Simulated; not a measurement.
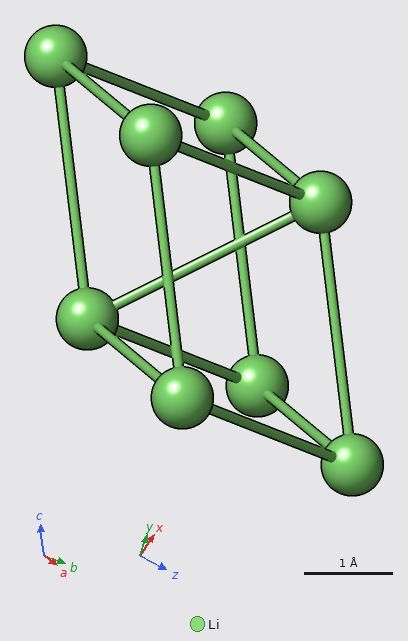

A scan of crystalline Li (Im-3m): the ratio of the cell's length along z to its lengths across, counted as 1 for the reference, is changed at fixed volume (a tetragonal or Bain path), with the atoms kept at their fractional coordinates. x, y and z are the Cartesian axes of the input. The picture shows the reference cell. A ball-and-stick model of the cell of the calculation, seen slightly off an axis.

These are results of DFT PBE, scalar-relativistic, plane waves, PAW, not measurements. (plane-wave cutoff 420 eV; k-point mesh 22 × 22 × 22; occupations gaussian; smearing width 0.15 eV; no spin polarisation). Energies (free energies at the smearing named) are counted from the cell as listed in its source, which wasn't relaxed.

```
Li
1.0
    -1.75000    1.75000    1.75000
     1.75000   -1.75000    1.75000
     1.75000    1.75000   -1.75000
Li
1
Direct
  0.00000 0.00000 0.00000
```

> Predict the energy profile (the relative ratio: 0.650, 0.707, 0.780, 0.850, 0.920, 0.960, 1.000, 1.050, 1.100, 1.200, 1.300, 1.414, 1.500).

| axial ratio over its reference value | energy change (meV/atom) |
| --- | --- |
| 0.650 | 100.5 |
| 0.707 | 50.4 |
| 0.780 | 17.8 |
| 0.850 | 5.1 |
| 0.920 | 0.7 |
| 0.960 | 0.1 |
| 1.000 | 0.0 |
| 1.050 | 0.1 |
| 1.100 | 0.2 |
| 1.200 | −0.1 |
| 1.300 | −0.7 |
| 1.414 | −1.3 |
| 1.500 | −0.6 |

The lowest computed point lies at the relative ratio 1.414 (−1.3 meV/atom). The unrelaxed reference is under a pressure of −0.7 GPa. The distortion takes the space group from Im-3m to I4/mmm, except for Fm-3m at 1.414. At the relative ratio 1.50 the cell of the drawing goes a 3.031 → 3.152 Å, b 3.031 → 3.152 Å, c 3.031 → 3.152 Å, α 109.5° → 122.0°, β 109.5° → 122.0°, γ 109.5° → 86.6°.

Cost: 12 of the runs behind this (PBE single point) took 2.9 to 9.7 s of wall time each (median 7.3 s), on one thread of Arm Neoverse V1. Launch command: `dft run input.yaml --threads 1 --pin off --max-ram 2560MiB --backend cpu --events-out ev --progress --plain --runs-dir out`. The hosts were shared with other jobs. The program was a development build.
